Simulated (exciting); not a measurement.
## A series of single points on Al

System: Al (Fm-3m, 1 atom in the cell).
Method: Kohn-Sham DFT of a periodic cell, PBEsol, all-electron LAPW+lo, shipped species files, no spin polarisation (exciting sodium).

The 7 runs differ only in the geometry, by an even scaling of the cell at fixed fractional positions. The structure derives from an entry of the Crystallography Open Database.

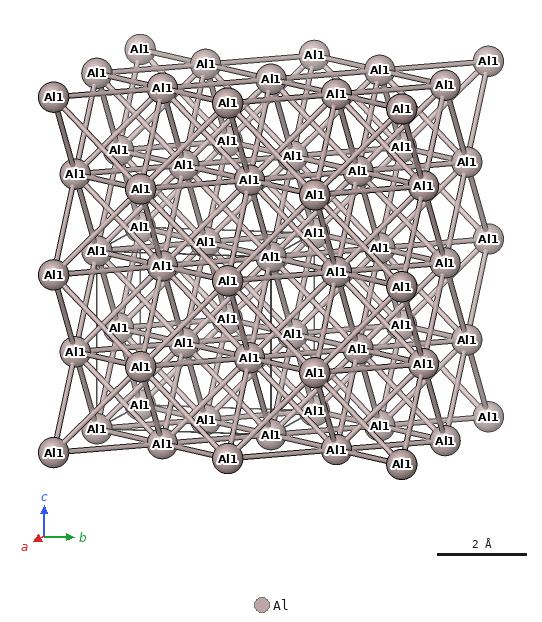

Figure 1. The structure of run 4 (ball-and-stick view of the cell 4 times as large as that of the calculation, set on its symmetry axes, repeated 2 × 2 × 2, seen slightly off an axis; atoms are numbered from 1 in the order of the input). An atom can appear more than once, as a periodic image.

**Input of run 4**
```
<input>
  <title>Al</title>
  <structure speciespath="./" tshift="false">
    <crystal scale="1">
      <basevect>0.000000000000 3.826326905773 3.826326905773</basevect>
      <basevect>3.826326905773 0.000000000000 3.826326905773</basevect>
      <basevect>3.826326905773 3.826326905773 0.000000000000</basevect>
    </crystal>
    <species speciesfile="Al.xml" rmt="2">
      <atom coord="0.000000000000 0.000000000000 0.000000000000"/>
    </species>
  </structure>
  <groundstate do="fromscratch" ngridk="11 11 11" rgkmax="7.5" gmaxvr="14" lmaxapw="10" lmaxmat="10" lmaxvr="8" xctype="GGA_PBE_SOL" stype="Fermi Dirac" swidth="0.00183747" nempty="8" ValenceRelativity="iora*" epsengy="1e-05" epspot="1e-05" maxscl="60" tforce="true" outputlevel="normal"/>
  <properties>
    <chargedensityplot>
      <plot3d>
        <box grid="15 15 15">
          <origin coord="0 0 0"/>
          <point coord="1 0 0"/>
          <point coord="0 1 0"/>
          <point coord="0 0 1"/>
        </box>
      </plot3d>
    </chargedensityplot>
    <elfplot>
      <plot3d>
        <box grid="15 15 15">
          <origin coord="0 0 0"/>
          <point coord="1 0 0"/>
          <point coord="0 1 0"/>
          <point coord="0 0 1"/>
        </box>
      </plot3d>
    </elfplot>
    <exccplot>
      <plot3d>
        <box grid="15 15 15">
          <origin coord="0 0 0"/>
          <point coord="1 0 0"/>
          <point coord="0 1 0"/>
          <point coord="0 0 1"/>
        </box>
      </plot3d>
    </exccplot>
  </properties>
</input>
```

Command:
```bash
OMP_NUM_THREADS=1 exciting_smp
```

Run 2 has the same physical settings and fractional positions; its lattice vectors (Å) are:
```
   0.000000    1.997439    1.997439
   1.997439    0.000000    1.997439
   1.997439    1.997439    0.000000
```

**Results, with one run withheld**

| run | volume per atom (Å³) | free energy per atom, from the lowest run given (meV) |
| --- | --- | --- |
| 1 | 15.607 | 6.44 |
| 2 | 15.939 | ? |
| 3 | 16.271 | 0.00 |
| 4 | 16.603 | 2.40 |
| 5 | 16.935 | 7.70 |
| 6 | 17.267 | 16.05 |
| 7 | 17.599 | 26.59 |

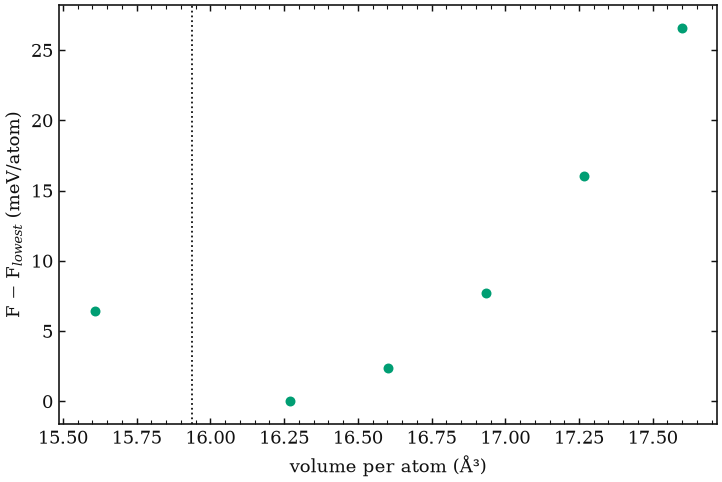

Figure 2. Free energy per atom of the runs given; the dotted line marks run 2.

What should run 2 give?

A cubic polynomial in V^(−2/3) (the Birch–Murnaghan form), fitted to the 6 runs given, misses them by at most 0.09 meV per atom. With x = V^(−2/3) − 0.15311 Å⁻², it reads F = 3.5055 − 2349.3 x + 3.8454e+05 x² + 1.4435e+06 x³ (meV per atom). At run 2 it gives 1.22 meV per atom, and the run itself gives 1.17. The fit has its minimum at 16.212 Å³ per atom, where V d²F/dV² gives 85.1 GPa: the bulk modulus at this level, since symmetry fixes the shape and the positions.

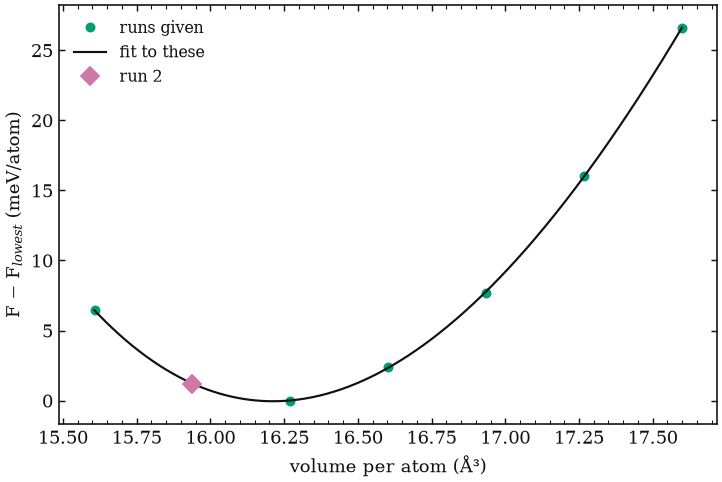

Figure 3. The fit and the withheld run.

**Some lines of the output (run 2)**
```
[...]
 Absolute change in total energy   (target) :  0.451742E-03  ( 0.100000E-04)
 Total energy                               :      -242.34611506
 Fermi energy                               :         0.27881061
 DOS at Fermi energy (states/Ha/cell)       :        14.25412503
 Absolute change in total energy   (target) :  0.511005E-04  ( 0.100000E-04)
 Total energy                               :      -242.34610706
 Fermi energy                               :         0.27881062
 DOS at Fermi energy (states/Ha/cell)       :        14.25411902
 Absolute change in total energy   (target) :  0.800436E-05  ( 0.100000E-04)
 Total energy                               :      -242.34610932
 DOS at Fermi energy (states/Ha/cell)       :        14.25411503
 Absolute change in total energy   (target) :  0.226541E-05  ( 0.100000E-04)
 Total energy                               :      -242.34610926
 DOS at Fermi energy (states/Ha/cell)       :        14.25411527
```

Wall-clock times: PBEsol equation of state (6 runs), 9.6 to 13 s each; PBEsol single point, 14 s. They ran on one thread of Intel Xeon Platinum 8375C (Ice Lake). The times give a sense of scale, and aren't a controlled comparison. The hosts were shared, so the times are rough.
